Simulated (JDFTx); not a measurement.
## Geometry relaxation, with input and output: Li (part 1 of 2)

System: Li (Im-3m, 1 atom in the cell).
Method: Kohn-Sham DFT of a periodic cell, SCAN, SG15-PBE-1.2, no spin polarisation (JDFTx 1.7.0 (patched build)).

The structure derives from an entry of the Crystallography Open Database.

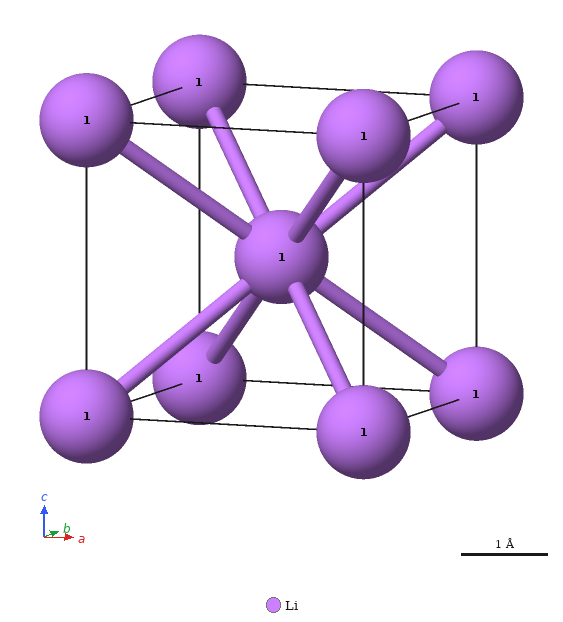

The starting structure (ball-and-stick view of the cell 2 times as large as that of the calculation, set on its symmetry axes, seen slightly off an axis; atoms are numbered from 1 in the order of the input). An atom can appear more than once, as a periodic image.

Input file
```
lattice \
   -3.3158079446     3.3158079446     3.3158079446 \
    3.3158079446    -3.3158079446     3.3158079446 \
    3.3158079446     3.3158079446    -3.3158079446
coords-type Lattice
ion Li     0.0000000000     0.0000000000     0.0000000000 1

ion-species pseudo/Li.upf
elec-cutoff 40
elec-ex-corr mgga-x-scan mgga-c-scan
kpoint-folding 7 7 7
elec-smearing Fermi 0.0018374661
elec-n-bands 6
electronic-SCF nIterations 100 energyDiffThreshold 1e-09
electronic-minimize nIterations 30 energyDiffThreshold 1e-7
forces-output-coords Cartesian
lattice-minimize nIterations 40 energyDiffThreshold 1e-6

dump-name run.$VAR
dump End Ecomponents EigStats BandEigs Kpoints Forces Stress ElecDensity KEdensity
```

Hardware: 1 thread of AMD EPYC (Zen 3), 32 GiB of memory available, shared host.

Launched with:
```bash
jdftx -c 1 -i Li.in -o Li.out
```

Log
```
*************** JDFTx 1.7.0 (patched build) ***************

Input parsed successfully to the following command list (including defaults):
[... the input with its defaults ...]

---------- Setting up symmetries ----------

Found 48 point-group symmetries of the bravais lattice
Found 48 space-group symmetries with basis
Applied RMS atom displacement 0 bohrs to make symmetries exact.

---------- Initializing the Grid ----------
R =
[     -3.31581      3.31581      3.31581  ]
[      3.31581     -3.31581      3.31581  ]
[      3.31581      3.31581     -3.31581  ]
unit cell volume = 145.824
G =
[ -2.22134e-17   0.947459   0.947459  ]
[   0.947459 -2.22134e-17   0.947459  ]
[   0.947459   0.947459 -2.22134e-17  ]
Minimum fftbox size, Smin = [  36  36  36  ]
Chosen fftbox size, S = [  36  36  36  ]

---------- Exchange Correlation functional ----------
Initialized LibXC exchange functional 'SCAN exchange of Sun, Ruzsinszky, and Perdew'
Initialized LibXC correlation functional 'SCAN correlation of Sun, Ruzsinszky, and Perdew'

---------- Setting up pseudopotentials ----------
Width of ionic core gaussian charges (only for fluid interactions / plotting) set to 0

Reading pseudopotential file 'pseudo/Li.upf':
  'Li' pseudopotential, 'PBE' functional
  Generated using ONCVPSP code by D. R. Hamann
  3 valence electrons, 0 orbitals, 4 projectors, 602 radial grid points, with lMax = 1
  Core radius for overlap checks: 1.63 bohrs.

Initialized 1 species with 1 total atoms.

Folded 1 k-points by 7x7x7 to 343 k-points.

---------- Setting up k-points, bands, fillings ----------
Reduced to 20 k-points under symmetry.
Computing the number of bands and number of electrons
Calculating initial fillings.
nElectrons:   3.000000   nBands: 6   nStates: 20

----- Setting up reduced wavefunction bases (one per k-point) -----
average nbasis = 1762.469 , ideal nbasis = 1762.025

---------- Setting up ewald sum ----------
Optimum gaussian width for ewald sums = 2.070319 bohr.
Real space sum over 2197 unit cells with max indices [  6  6  6  ]
Reciprocal space sum over 2197 terms with max indices [  6  6  6  ]

---------- Allocating electronic variables ----------
Initializing wave functions:  (No orbitals for LCAO)  bandwidth-limited random numbers

--------- Lattice Minimization ---------

Setting the auxilliary hamiltonian equal to the subspace hamiltonian.

-------- Electronic minimization -----------
Will mix electronic and kinetic density at each iteration.
	FillingsUpdate:  mu: +0.114269987  nElectrons: 3.000000
	FillingsUpdate:  mu: -0.052201936  nElectrons: 3.000000
SCF: Cycle:  0   F: -6.834815042490151   dF: -5.031e+00   |Residual|: 1.835e+00   |deigs|: 8.612e-01
	FillingsUpdate:  mu: -0.018178146  nElectrons: 3.000000
SCF: Cycle:  1   F: -7.085774953149113   dF: -2.510e-01   |Residual|: 1.974e+00   |deigs|: 6.608e-02
	FillingsUpdate:  mu: -0.027349716  nElectrons: 3.000000
SCF: Cycle:  2   F: -7.074174601291255   dF: +1.160e-02   |Residual|: 2.413e+00   |deigs|: 3.949e-02
	FillingsUpdate:  mu: -2.481458161  nElectrons: 3.000000
SCF: Cycle:  3   F: +5.454220586189265   dF: +1.253e+01   |Residual|: 3.781e+00   |deigs|: 1.868e+00
	FillingsUpdate:  mu: +0.087796587  nElectrons: 3.000000
SCF: Cycle:  4   F: -6.853494600331133   dF: -1.231e+01   |Residual|: 1.258e+00   |deigs|: 2.224e+00
	FillingsUpdate:  mu: +0.042732459  nElectrons: 3.000000
SCF: Cycle:  5   F: -7.139889549070424   dF: -2.864e-01   |Residual|: 2.095e-01   |deigs|: 1.112e-01
	FillingsUpdate:  mu: +0.035976604  nElectrons: 3.000000
SCF: Cycle:  6   F: -7.140501422659086   dF: -6.119e-04   |Residual|: 1.813e-01   |deigs|: 3.728e-02
	FillingsUpdate:  mu: +0.035596596  nElectrons: 3.000000
SCF: Cycle:  7   F: -7.140040493203729   dF: +4.609e-04   |Residual|: 1.205e-01   |deigs|: 1.407e-02
	FillingsUpdate:  mu: +0.035012243  nElectrons: 3.000000
SCF: Cycle:  8   F: -7.140042425130295   dF: -1.932e-06   |Residual|: 1.147e-01   |deigs|: 9.795e-03
	FillingsUpdate:  mu: +0.034783534  nElectrons: 3.000000
SCF: Cycle:  9   F: -7.140035519134960   dF: +6.906e-06   |Residual|: 1.123e-01   |deigs|: 7.396e-03
	FillingsUpdate:  mu: +0.035125290  nElectrons: 3.000000
SCF: Cycle: 10   F: -7.140281325085375   dF: -2.458e-04   |Residual|: 1.187e-01   |deigs|: 2.552e-03
	FillingsUpdate:  mu: +0.035229576  nElectrons: 3.000000
SCF: Cycle: 11   F: -7.140235170424805   dF: +4.615e-05   |Residual|: 1.202e-01   |deigs|: 5.597e-04
	FillingsUpdate:  mu: +0.033814507  nElectrons: 3.000000
SCF: Cycle: 12   F: -7.140380592471244   dF: -1.454e-04   |Residual|: 1.198e-01   |deigs|: 2.316e-03
	FillingsUpdate:  mu: +0.033603234  nElectrons: 3.000000
SCF: Cycle: 13   F: -7.140468639081298   dF: -8.805e-05   |Residual|: 1.176e-01   |deigs|: 4.300e-04
	FillingsUpdate:  mu: +0.029532377  nElectrons: 3.000000
SCF: Cycle: 14   F: -7.141054962213329   dF: -5.863e-04   |Residual|: 1.023e-01   |deigs|: 1.121e-02
	FillingsUpdate:  mu: +0.029466978  nElectrons: 3.000000
SCF: Cycle: 15   F: -7.141045031376677   dF: +9.931e-06   |Residual|: 1.070e-01   |deigs|: 3.785e-04
	FillingsUpdate:  mu: +0.032879732  nElectrons: 3.000000
SCF: Cycle: 16   F: -7.140986993872150   dF: +5.804e-05   |Residual|: 1.190e-01   |deigs|: 3.231e-03
	FillingsUpdate:  mu: +0.032264613  nElectrons: 3.000000
SCF: Cycle: 17   F: -7.141087758948699   dF: -1.008e-04   |Residual|: 1.032e-01   |deigs|: 1.172e-02
	FillingsUpdate:  mu: +0.032241469  nElectrons: 3.000000
SCF: Cycle: 18   F: -7.141076734618568   dF: +1.102e-05   |Residual|: 9.909e-02   |deigs|: 8.900e-04
	FillingsUpdate:  mu: +0.032448562  nElectrons: 3.000000
SCF: Cycle: 19   F: -7.141065978376611   dF: +1.076e-05   |Residual|: 9.100e-02   |deigs|: 3.157e-03
	FillingsUpdate:  mu: +0.031817134  nElectrons: 3.000000
SCF: Cycle: 20   F: -7.141104789419313   dF: -3.881e-05   |Residual|: 1.100e-01   |deigs|: 7.536e-03
	FillingsUpdate:  mu: +0.031573828  nElectrons: 3.000000
SCF: Cycle: 21   F: -7.141106999221273   dF: -2.210e-06   |Residual|: 1.137e-01   |deigs|: 5.635e-03
	FillingsUpdate:  mu: +0.031368498  nElectrons: 3.000000
SCF: Cycle: 22   F: -7.141148417347049   dF: -4.142e-05   |Residual|: 8.286e-03   |deigs|: 9.377e-03
	FillingsUpdate:  mu: +0.031140360  nElectrons: 3.000000
SCF: Cycle: 23   F: -7.141163025319043   dF: -1.461e-05   |Residual|: 4.383e-03   |deigs|: 3.774e-03
	FillingsUpdate:  mu: +0.031044983  nElectrons: 3.000000
SCF: Cycle: 24   F: -7.141167410553780   dF: -4.385e-06   |Residual|: 1.298e-03   |deigs|: 1.232e-03
	FillingsUpdate:  mu: +0.030936616  nElectrons: 3.000000
SCF: Cycle: 25   F: -7.141168428070847   dF: -1.018e-06   |Residual|: 5.072e-04   |deigs|: 4.269e-04
	FillingsUpdate:  mu: +0.030913172  nElectrons: 3.000000
SCF: Cycle: 26   F: -7.141168600156016   dF: -1.721e-07   |Residual|: 2.647e-04   |deigs|: 1.501e-04
	FillingsUpdate:  mu: +0.030910337  nElectrons: 3.000000
SCF: Cycle: 27   F: -7.141168618800180   dF: -1.864e-08   |Residual|: 6.234e-05   |deigs|: 7.712e-05
	FillingsUpdate:  mu: +0.030908749  nElectrons: 3.000000
SCF: Cycle: 28   F: -7.141168629500919   dF: -1.070e-08   |Residual|: 1.268e-05   |deigs|: 8.076e-05
	FillingsUpdate:  mu: +0.030907542  nElectrons: 3.000000
SCF: Cycle: 29   F: -7.141168630826016   dF: -1.325e-09   |Residual|: 4.393e-06   |deigs|: 1.841e-05
	FillingsUpdate:  mu: +0.030907782  nElectrons: 3.000000
SCF: Cycle: 30   F: -7.141168630983566   dF: -1.576e-10   |Residual|: 2.995e-06   |deigs|: 8.984e-06
	FillingsUpdate:  mu: +0.030907429  nElectrons: 3.000000
SCF: Cycle: 31   F: -7.141168631026015   dF: -4.245e-11   |Residual|: 5.355e-07   |deigs|: 3.357e-06
SCF: Converged (|Delta E|<1.000000e-09 for 2 iters).

Setting wave functions to eigenvectors of Hamiltonian
# Lattice vectors:
R =
[     -3.31581      3.31581      3.31581  ]
[      3.31581     -3.31581      3.31581  ]
[      3.31581      3.31581     -3.31581  ]
unit cell volume = 145.824

# Strain tensor in Cartesian coordinates:
[            0            0            0  ]
[            0            0            0  ]
[            0            0            0  ]

# Stress tensor in Cartesian coordinates [Eh/a0^3]:
[  5.43947e-06            0            0  ]
[            0  5.43947e-06            0  ]
[            0            0  5.43947e-06  ]

# Ionic positions in lattice coordinates:
ion Li   0.000000000000000   0.000000000000000   0.000000000000000 1

# Forces in Cartesian coordinates:
force Li  -0.000000000000000   0.000000000000000  -0.000000000000000 1

# Energy components:
   Eewald =       -2.4694660843458984
       EH =        1.7323847891427002
     Eloc =       -6.0216978259036074
      Enl =       -3.6426740599720264
      Exc =       -1.6417397727786986
       KE =        4.9021919217937429
-------------------------------------
     Etot =       -7.1410010320637882
       TS =        0.0001675989622268
-------------------------------------
        F =       -7.1411686310260150

LatticeMinimize: Iter:   0  F: -7.141168631026015  |grad|_K:  2.610e-04

-------- Electronic minimization -----------
Will mix electronic and kinetic density at each iteration.
	FillingsUpdate:  mu: +0.030907429  nElectrons: 3.000000
	FillingsUpdate:  mu: +0.030917467  nElectrons: 3.000000
SCF: Cycle:  0   F: -7.141168697946534   dF: -6.769e-09   |Residual|: 2.253e-04   |deigs|: 8.851e-08
	FillingsUpdate:  mu: +0.030917244  nElectrons: 3.000000
SCF: Cycle:  1   F: -7.141168698631335   dF: -6.848e-10   |Residual|: 1.301e-04   |deigs|: 1.392e-05
	FillingsUpdate:  mu: +0.030916725  nElectrons: 3.000000
SCF: Cycle:  2   F: -7.141168698669503   dF: -3.817e-11   |Residual|: 1.208e-05   |deigs|: 8.053e-06
SCF: Converged (|Delta E|<1.000000e-09 for 2 iters).

Setting wave functions to eigenvectors of Hamiltonian
LatticeMinimize: 	Wolfe criterion not satisfied: alpha: 1  (E-E0)/|gdotd0|: -0.99286  gdotd/gdotd0: 0.987396 (taking cubic step)

-------- Electronic minimization -----------
Will mix electronic and kinetic density at each iteration.
	FillingsUpdate:  mu: +0.030916725  nElectrons: 3.000000
	FillingsUpdate:  mu: +0.030936485  nElectrons: 3.000000
SCF: Cycle:  0   F: -7.141168829233065   dF: -2.779e-08   |Residual|: 4.615e-04   |deigs|: 3.661e-08
	FillingsUpdate:  mu: +0.030936063  nElectrons: 3.000000
SCF: Cycle:  1   F: -7.141168832068344   dF: -2.835e-09   |Residual|: 2.599e-04   |deigs|: 2.797e-05
	FillingsUpdate:  mu: +0.030935200  nElectrons: 3.000000
SCF: Cycle:  2   F: -7.141168832164271   dF: -9.593e-11   |Residual|: 3.097e-05   |deigs|: 1.383e-05
	FillingsUpdate:  mu: +0.030934881  nElectrons: 3.000000
SCF: Cycle:  3   F: -7.141168832419756   dF: -2.555e-10   |Residual|: 1.490e-05   |deigs|: 9.913e-06
SCF: Converged (|Delta E|<1.000000e-09 for 2 iters).

Setting wave functions to eigenvectors of Hamiltonian
LatticeMinimize: 	Wolfe criterion not satisfied: alpha: 3  (E-E0)/|gdotd0|: -2.95602  gdotd/gdotd0: 0.977685 (taking cubic step)

-------- Electronic minimization -----------
Will mix electronic and kinetic density at each iteration.
	FillingsUpdate:  mu: +0.030934881  nElectrons: 3.000000
	FillingsUpdate:  mu: +0.030974838  nElectrons: 3.000000
SCF: Cycle:  0   F: -7.141169080697944   dF: -1.097e-07   |Residual|: 9.124e-04   |deigs|: 2.247e-08
	FillingsUpdate:  mu: +0.030973983  nElectrons: 3.000000
SCF: Cycle:  1   F: -7.141169091473301   dF: -1.078e-08   |Residual|: 5.200e-04   |deigs|: 5.545e-05
	FillingsUpdate:  mu: +0.030972062  nElectrons: 3.000000
SCF: Cycle:  2   F: -7.141169091905833   dF: -4.325e-10   |Residual|: 5.491e-05   |deigs|: 2.952e-05
	FillingsUpdate:  mu: +0.030971440  nElectrons: 3.000000
SCF: Cycle:  3   F: -7.141169092889323   dF: -9.835e-10   |Residual|: 2.976e-05   |deigs|: 2.017e-05
SCF: Converged (|Delta E|<1.000000e-09 for 2 iters).

Setting wave functions to eigenvectors of Hamiltonian
LatticeMinimize: 	Wolfe criterion not satisfied: alpha: 7  (E-E0)/|gdotd0|: -6.77915  gdotd/gdotd0: 0.94933 (taking cubic step)
```
